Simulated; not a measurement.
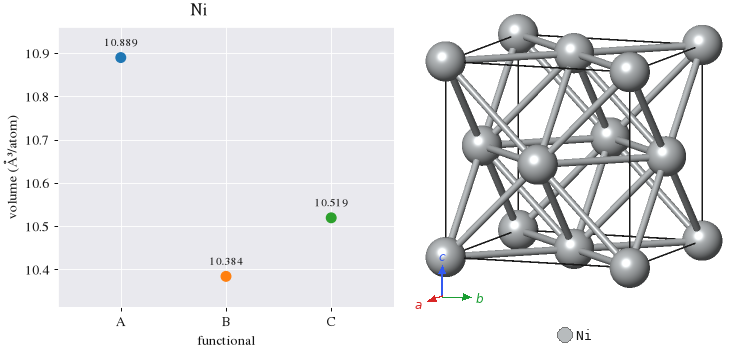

Plotted: volume by functional for Ni, space group Fm-3m (No. 225). The labels are replaced by letters. In alphabetical order the cases are: PBE; PBE+D3(BJ); PBEsol. The conventional cell is drawn beside the plot.

Cell as given: a = 2.492 Å, b = 2.492 Å, c = 2.492 Å, α = 60.00°, β = 60.00°, γ = 60.00°; 1 atom.

Method: volume and cell lengths of one structure relaxed by several density functionals; plane waves with PAW datasets, Γ-centred k mesh. All runs: collinear spin. The state reached is ferromagnetic.

```
       setting     value
   occupations  Gaussian
smearing width    0.1 eV
```

The space group named is that of the starting cell.

Which letter stands for which functional?

A: PBE (10.9 Å³/atom); B: PBEsol (10.4 Å³/atom); C: PBE+D3(BJ) (10.5 Å³/atom).

Time and hardware: 3 of the runs behind this took 42 to 47 s of wall time each, on one thread of Arm Neoverse N1 or Arm Neoverse V1. The hosts were shared, and the program was a development build.
